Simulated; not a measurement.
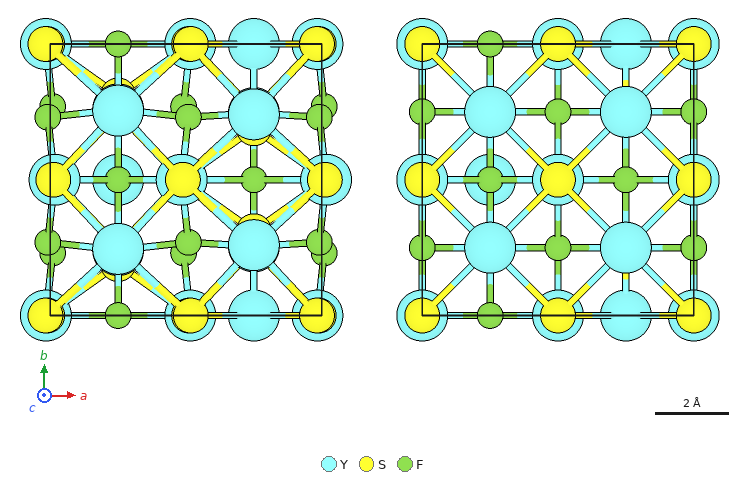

Two geometries of a defect cell of composition Y7S8F8 (cell charge −3) (started half-way along a vacancy jump, in the symmetry of that start), drawn at one scale. One is the start of a relaxation, the other its converged end. A ball-and-stick model of the conventional cell (2 times the calculation's cell) (origin shifted), seen along the c axis. Lengths and directions refer to the drawn axes.

Level of theory: DFT PBEsol, scalar-relativistic, plane waves, PAW. Set-up: plane-wave cutoff 420 eV; k-point mesh 4 × 4 × 4; occupations gaussian; smearing width 0.05 eV; no spin polarisation; atoms relaxed in a fixed cell; force threshold 0.02 eV/Å; at most 60 steps.

Question: Which geometry has the lower energy?

Answer: The left one is the relaxed one. The largest moves, 0.51 Å, are those of S atoms. Largest moves by element: S 0.51 Å, Y 0.48 Å, F 0.19 Å. The lattice vectors keep their values. Among the contacts that change: S–S 3.736 → 2.832 Å, S–Y 3.378 → 2.792 Å, F–Y 1.538 → 2.107 Å, Y–Y 3.599 → 4.129 Å. Bond angles that change, for instance: S–Y–S 129.5° → 149.8°, Y–S–Y 115.2° → 97.2°, Y–S–Y 84.3° → 96.3°. Over 7 geometry steps the energy falls by 10.073 eV per cell of the calculation. Largest force component: 27 eV/Å at the start, 0.0043 eV/Å at the end. Cost: 4.5 min on 4 threads of Arm Neoverse V1, on a shared host, peak memory 1.5 GiB.

Limits of the set-up: the periodic images lie only 7.5 Å apart, so the values are limited by the cell's size; the cell is charged, on a uniform background, and energies carry no finite-size correction.
